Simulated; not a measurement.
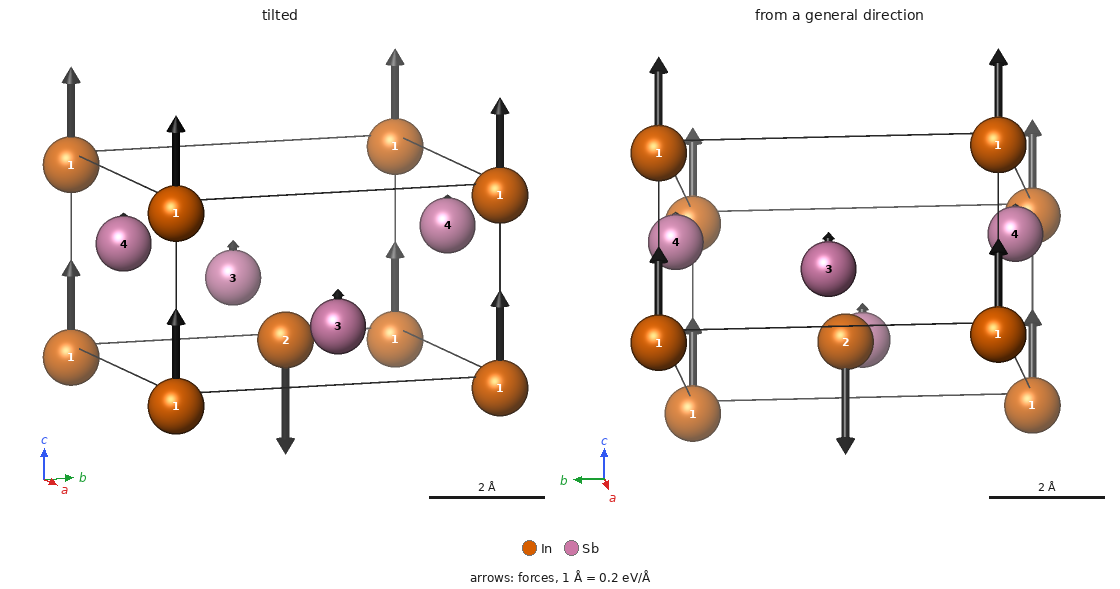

Drawn in the spheres-only manner and seen slightly off an axis and from a general direction. The edges of the simulation cell are marked. The arrows are the computed forces on the atoms.

System: InSb. Results below were computed with an electronic-structure code, DFT PBE, scalar-relativistic, plane waves, PAW; the settings were plane-wave cutoff 420 eV, 8×8×14 k-mesh, Gaussian smearing of 0.1 eV, no spin polarisation.

### Is the structure at rest?

No. The atoms still feel forces of up to about 0.31 eV/Å, far above a usual threshold of 0.01 to 0.03 eV/Å.

### Which atom has the biggest force on it?

In2, about 0.31 eV/Å.

Source of the structure: a structure listed in the Materials Project. The cell was then strained or its atoms displaced on purpose. It was the input of a calculation with the program.

The PBE single point behind this (4 atoms in its input) needed 32 s of wall time on one thread (processor not recorded). The program was a development build.
